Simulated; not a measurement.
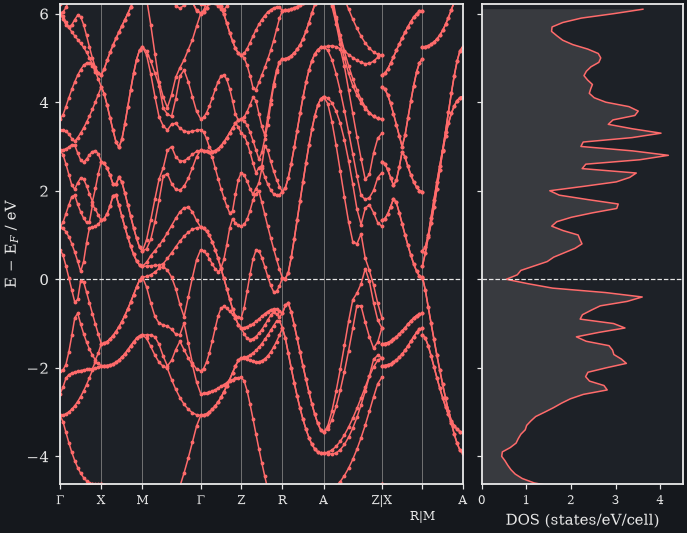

Band structure and density of states. Energies are counted from the Fermi level.

Question: Which system does the plot belong to?
A. InBi, space group P4/nmm, 4 atoms in the cell; PBE
B. Nb$_{4}$W, space group C2/m (No. 12), 20 atoms in the cell; r2SCAN
C. BaAlSiH, space group P3m1 (No. 156), 4 atoms in the cell; r2SCAN
D. CaO, space group Fm-3m (No. 225), 2 atoms in the cell; PBE

Answer: A. A metal: bands cross the Fermi level along this path. At Γ the nearest levels lie 2.07 eV below and 0.67 eV above the Fermi level. A primitive tetragonal lattice: the path Γ–X–M–Γ–Z–R–A–Z|X–R|M–A runs through the special points of its Brillouin zone.

Computed with an electronic-structure code: DFT PBE, scalar-relativistic, plane waves, PAW, no spin polarisation, 8×8×10 k mesh, Gaussian smearing of 0.1 eV.

Spin-orbit coupling is left out, which matters for Bi.

Timing: 4 timed runs behind this (inputs of 2 to 20 atoms) took 15 s to 1.8 min of wall time each, on 1 to 4 threads of various AMD EPYC, Arm Neoverse and Intel Xeon processors. The hosts were shared, and the program was a development build.
